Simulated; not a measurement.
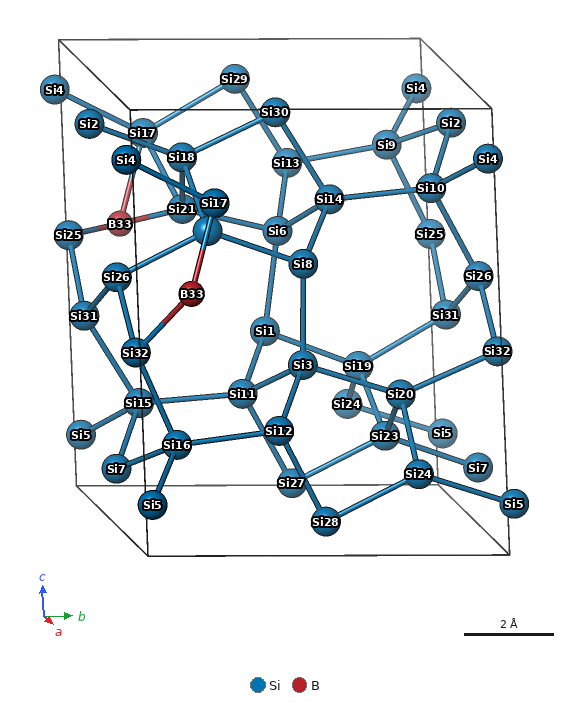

Fig. 1: The structure as given in the input (ball-and-stick view of the cell of the calculation, seen slightly off an axis; atoms are numbered from 1 in the order of the input). An atom can appear more than once, as a periodic image.

# Two runs on Si₃₂B

System: Si₃₂B (defect cell, 33 atoms in the cell, total charge +1).
Method of run 1: DFT PBE, scalar-relativistic, plane waves, PAW, spin-polarised.

The structure derives from a Materials Project entry. Text and figures count atoms from 1; the logs count them from 0 in places.

## Input, run 1
```yaml
crystal:
  lattice:
    - [-1.0e-06, -7.691861, 0.0]
    - [6.1674, 1.922965, 6.288814]
    - [-7.661131, 1.922965, 6.288814]
  atoms:
    - { symbol: Si, position: [0.2172929434, 0.4967430523, 0.3797208544] }
    - { symbol: Si, position: [0.4668669112, 0.9873155817, 0.8849415198] }
    - { symbol: Si, position: [0.7218589672, 0.5022502295, 0.3834658672] }
    - { symbol: Si, position: [0.9708234082, 0.9894788504, 0.8836743894] }
    - { symbol: Si, position: [0.0301636604, 0.0125657193, 0.1196108074] }
    - { symbol: Si, position: [0.2937061399, 0.5283567374, 0.6163159252] }
    - { symbol: Si, position: [0.5279428696, 0.0123005188, 0.1216938368] }
    - { symbol: Si, position: [0.7811203283, 0.5033100902, 0.6193571573] }
    - { symbol: Si, position: [0.1636065468, 0.8644180972, 0.7882051692] }
    - { symbol: Si, position: [0.6674841189, 0.8868915371, 0.7701206023] }
    - { symbol: Si, position: [0.4165769738, 0.3905526119, 0.2708878217] }
    - { symbol: Si, position: [0.912026315, 0.3932237778, 0.265820837] }
    - { symbol: Si, position: [0.0854770069, 0.6019738242, 0.7357775506] }
    - { symbol: Si, position: [0.5943087245, 0.6186204582, 0.7342075112] }
    - { symbol: Si, position: [0.3327635433, 0.1190095485, 0.2380136641] }
    - { symbol: Si, position: [0.8290326502, 0.125436817, 0.2222038956] }
    - { symbol: Si, position: [0.0048640648, 0.2222112834, 0.7910534578] }
    - { symbol: Si, position: [0.4975716818, 0.2337750243, 0.8141975053] }
    - { symbol: Si, position: [0.2678851986, 0.7419865457, 0.3090841709] }
    - { symbol: Si, position: [0.7859136641, 0.7573888719, 0.3266969396] }
    - { symbol: Si, position: [0.2531094792, 0.2757261703, 0.6598484959], spin: 0.2 }
    - { symbol: Si, position: [0.7184504638, 0.254247477, 0.6837679551] }
    - { symbol: Si, position: [0.5010064368, 0.7638734379, 0.1893967522] }
    - { symbol: Si, position: [0.9891196657, 0.7603080721, 0.1800307441] }
    - { symbol: Si, position: [0.1424286311, -0.0204860516, 0.5844771599], spin: 0.2 }
    - { symbol: Si, position: [0.6277302976, 0.0156399691, 0.566414983] }
    - { symbol: Si, position: [0.3998759563, 0.5206061982, 0.0677312172] }
    - { symbol: Si, position: [0.8959609147, 0.5157539631, 0.0598039499] }
    - { symbol: Si, position: [0.1053186918, 0.4632377099, 0.9276701059] }
    - { symbol: Si, position: [0.5996832686, 0.4773665879, 0.9304231749] }
    - { symbol: Si, position: [0.337424613, 0.9766308816, 0.434542309] }
    - { symbol: Si, position: [0.845794647, 1.0182471837, 0.4319712515], spin: 0.2 }
    - { symbol: B, position: [0.0166516447, 0.1461601688, 0.5900437149], spin: 0.2 }
magnetization:
  spin_polarized: true
total_charge: 1
basis:
  ecutwfc: 420
  fft_grid_basis: typed
kpoints:
  mp_grid: { grid: [2, 2, 1] }
hamiltonian:
  xc: pbe
  pseudopotentials: { kind: paw }
scf:
  occupations: { method: gaussian, width: 0.05 }
output:
  forces: true
  stress: false
  eigenvalues: true
  bader: true
  write_density: true
  volumetric_format: npy
  populations: true
```

Launched with:
```bash
dft run input.yaml --threads 4 --pin off --max-ram 10240MiB --backend cpu --events-out ev --progress --plain --runs-dir out
```

Hardware: 4 threads of AMD EPYC (Zen 5), 16 GiB of memory available, shared host.

## Output, shortened to warnings, some set-up lines, iterations and results (run 1)
```
WARN: the starting moments were not kept: the SCF closed with an absolute magnetisation of 7.1e-5 μB, where they sum to 0.8 μB in size (4 sites). That is at most 0.1 of that sum. Measured as dr2_m measures the in/out step, that magnetisation stands 1.2e-10 eV from none, at or under the dr2_threshold of 1.0e-7 eV: it is no larger than a step whose dr2_m would equal this threshold. The system may …
Basis set: ecut = 420 eV, 13067 PW (Γ), exchange–correlation on 108×128×144 points (8 copies of the dense FFT grid, shifted against one another)
Symmetry: 1 space group operations
k-points: 4
Initial density: superposition of atomic densities (chi_scale 0.1, normalization cell)
[...]
SCF iter   1: F=—  HF=-20507.394294 eV  |F-HF|=—  |Δ(HF+E_count)|=         —  Δρ=2.50e-2 (↑2.42e-2 ↓2.50e-2)  dr2=2.25e1  dr2_m=1.80e-2  M=0.032 μB ∫|m|=0.195 μB  β_m=0.30  …
SCF iter   2: F=—  HF=-20504.371571 eV  |F-HF|=—  |Δ(HF+E_count)|=    3.02e0  Δρ=1.76e-2 (↑1.72e-2 ↓1.76e-2)  dr2=9.73e0  dr2_m=9.66e-3  M=0.008 μB ∫|m|=0.156 μB  β_m=0.30  …
SCF iter   3: F=—  HF=-20502.279875 eV  |F-HF|=—  |Δ(HF+E_count)|=    2.09e0  Δρ=6.08e-3 (↑6.08e-3 ↓6.03e-3)  dr2=1.44e0  dr2_m=2.79e-3  M=0.276 μB ∫|m|=0.299 μB  β_m=0.30  …
SCF iter   4: F=—  HF=-20502.039956 eV  |F-HF|=—  |Δ(HF+E_count)|=   2.40e-1  Δρ=1.81e-3 (↑1.54e-3 ↓1.81e-3)  dr2=1.42e-1  dr2_m=2.30e-3  M=0.130 μB ∫|m|=0.168 μB  β_m=0.30  …
SCF iter   5: F=—  HF=-20502.050112 eV  |F-HF|=—  |Δ(HF+E_count)|=   1.02e-2  Δρ=1.26e-3 (↑1.24e-3 ↓1.26e-3)  dr2=5.10e-2  dr2_m=1.18e-3  M=0.148 μB ∫|m|=0.175 μB  β_m=0.30  …
[... 10 lines ...]
SCF iter  16: F=—  HF=-20502.090438 eV  |F-HF|=—  |Δ(HF+E_count)|=   2.29e-7  Δρ=1.16e-6 (↑1.16e-6 ↓1.15e-6)  dr2=3.33e-8  dr2_m=7.11e-9  M=-0.000 μB ∫|m|=0.001 μB  β_m=1.00  …
SCF iter  17: F=—  HF=-20502.090438 eV  |F-HF|=—  |Δ(HF+E_count)|=   2.65e-8  Δρ=6.08e-7 (↑5.74e-7 ↓6.08e-7)  dr2=2.94e-9  dr2_m=2.01e-9  M=-0.000 μB ∫|m|=0.000 μB  β_m=1.00  …
SCF iter  18: F=—  HF=-20502.090438 eV  |F-HF|=—  |Δ(HF+E_count)|=   9.87e-9  Δρ=2.94e-7 (↑2.05e-7 ↓2.94e-7)  dr2=5.46e-10  dr2_m=3.60e-10  M=-0.000 μB ∫|m|=0.000 μB  …
SCF iter  19: F=-20502.090438 eV  HF=-20502.090438 eV  |F-HF|=5.09e-11  |Δ(HF+E_count)|=   1.88e-9  Δρ=1.12e-7 (↑1.12e-7 ↓7.49e-8)  dr2=1.00e-10  dr2_m=5.00e-11  M=0.000 μB …
SCF 1 converged in 19 iterations: F = -20502.090438 eV  dr2 = 1.00e-10
WARN: the starting moments were not kept: the SCF closed with an absolute magnetisation of 7.1e-5 μB, where they sum to 0.8 μB in size (4 sites). That is at most 0.1 of that sum. Measured as dr2_m measures the in/out step, that magnetisation stands 1.2e-10 eV from none, at or under the …
SCF converged after 19 iterations
Magnetization: 0.0000 μB (65.0000 up, 65.0000 down)
Absolute magnetization: 0.0001 μB (∫|ρ↑−ρ↓|, with the PAW one-centre terms)
Spin contamination: 0.0000 ħ² per cell (⟨S²⟩ above its minimum at these occupations)
[...]
```

Run 2 used a changed input.

## The two runs side by side

```csv
quantity,run 1,run 2
outcome,converged,converged
free energy per atom (eV),−621.2755,−621.0904
net moment of the cell (μB),0.00,0.00
absolute moment of the cell (μB),0.00,0.00
largest force (eV/Å),0.303,0.030
SCF iterations,19,15
irreducible k-points,4,4
plane waves at Γ,13067,13067
wall time (shared host),83 s,80 s
```

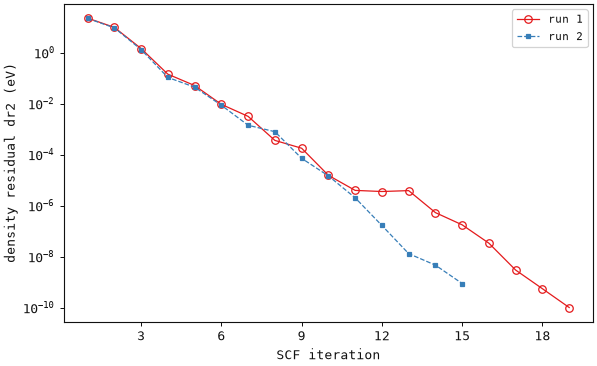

Fig. 2: Convergence of the two runs: density residual dr2 against the SCF iteration. Run 1 takes 19 iterations in all, and run 2 takes 15.

What was changed in the input?

The change (lines with − go, lines with + come):
```diff
-total_charge: 1
```

The total energies belong to different systems, so their difference says nothing on which is more stable or more accurate. The largest force goes from 0.303 to 0.030 eV/Å. A charged cell is computed with a uniform neutralising background, so its energy and pressure depend on the cell and aren't those of a real crystal. The SCF takes 15 iterations against 19.

## Output, shortened to warnings, some set-up lines, iterations and results (run 2)
```
WARN: the starting moments were not kept: the SCF closed with an absolute magnetisation of 2.6e-5 μB, where they sum to 0.8 μB in size (4 sites). That is at most 0.1 of that sum. Measured as dr2_m measures the in/out step, that magnetisation stands 1.2e-11 eV from none, at or under the dr2_threshold of 1.0e-7 eV: it is no larger than a step whose dr2_m would equal this threshold. The system may …
Basis set: ecut = 420 eV, 13067 PW (Γ), exchange–correlation on 108×128×144 points (8 copies of the dense FFT grid, shifted against one another)
Symmetry: 1 space group operations
k-points: 4
Initial density: superposition of atomic densities (chi_scale 0.1, normalization cell)
[...]
SCF iter   1: F=—  HF=-20501.054181 eV  |F-HF|=—  |Δ(HF+E_count)|=         —  Δρ=2.47e-2 (↑2.39e-2 ↓2.47e-2)  dr2=2.19e1  dr2_m=1.85e-2  M=0.009 μB ∫|m|=0.195 μB  β_m=0.30  …
SCF iter   2: F=—  HF=-20498.137563 eV  |F-HF|=—  |Δ(HF+E_count)|=    2.92e0  Δρ=1.74e-2 (↑1.69e-2 ↓1.74e-2)  dr2=9.33e0  dr2_m=9.28e-3  M=0.043 μB ∫|m|=0.146 μB  β_m=0.30  …
SCF iter   3: F=—  HF=-20496.156004 eV  |F-HF|=—  |Δ(HF+E_count)|=    1.98e0  Δρ=6.06e-3 (↑6.06e-3 ↓5.88e-3)  dr2=1.31e0  dr2_m=4.97e-3  M=0.023 μB ∫|m|=0.121 μB  β_m=0.30  …
SCF iter   4: F=—  HF=-20495.936822 eV  |F-HF|=—  |Δ(HF+E_count)|=   2.19e-1  Δρ=1.58e-3 (↑1.48e-3 ↓1.58e-3)  dr2=1.06e-1  dr2_m=2.82e-3  M=0.010 μB ∫|m|=0.097 μB  β_m=0.30  …
SCF iter   5: F=—  HF=-20495.948073 eV  |F-HF|=—  |Δ(HF+E_count)|=   1.13e-2  Δρ=1.18e-3 (↑1.16e-3 ↓1.18e-3)  dr2=4.40e-2  dr2_m=1.58e-3  M=0.008 μB ∫|m|=0.075 μB  β_m=0.30  …
[... 6 lines ...]
SCF iter  12: F=—  HF=-20495.981735 eV  |F-HF|=—  |Δ(HF+E_count)|=   6.91e-7  Δρ=1.85e-6 (↑1.79e-6 ↓1.85e-6)  dr2=1.65e-7  dr2_m=1.19e-8  M=-0.000 μB ∫|m|=0.000 μB  β_m=0.90  …
SCF iter  13: F=—  HF=-20495.981735 eV  |F-HF|=—  |Δ(HF+E_count)|=   4.99e-8  Δρ=6.36e-7 (↑6.36e-7 ↓6.32e-7)  dr2=1.30e-8  dr2_m=1.57e-9  M=-0.000 μB ∫|m|=0.000 μB  β_m=0.94  …
SCF iter  14: F=—  HF=-20495.981735 eV  |F-HF|=—  |Δ(HF+E_count)|=   9.26e-9  Δρ=3.05e-7 (↑3.05e-7 ↓1.93e-7)  dr2=4.60e-9  dr2_m=2.03e-10  M=-0.000 μB ∫|m|=0.000 μB  β_m=0.95 …
SCF iter  15: F=-20495.981735 eV  HF=-20495.981735 eV  |F-HF|=3.97e-10  |Δ(HF+E_count)|=   1.16e-9  Δρ=1.32e-7 (↑8.08e-8 ↓1.32e-7)  dr2=8.73e-10  dr2_m=2.63e-11  M=-0.000 μB …
SCF 1 converged in 15 iterations: F = -20495.981735 eV  dr2 = 8.73e-10
WARN: the starting moments were not kept: the SCF closed with an absolute magnetisation of 2.6e-5 μB, where they sum to 0.8 μB in size (4 sites). That is at most 0.1 of that sum. Measured as dr2_m measures the in/out step, that magnetisation stands 1.2e-11 eV from none, at or under the …
SCF converged after 15 iterations
Magnetization: -0.0000 μB (65.5000 up, 65.5000 down)
Absolute magnetization: 0.0000 μB (∫|ρ↑−ρ↓|, with the PAW one-centre terms)
Spin contamination: 0.0000 ħ² per cell (⟨S²⟩ above its minimum at these occupations)
[...]
```

For both runs: Warnings: starting moments were lost or changed. The k-point mesh may be coarse for a cell of this size, so the results may not be converged. For run 1: The cell is charged and computed with a neutralising background, so its energy and pressure depend on the cell and aren't those of a real crystal. The mesh needn't hold the band edges, so the true gap of this method can differ.
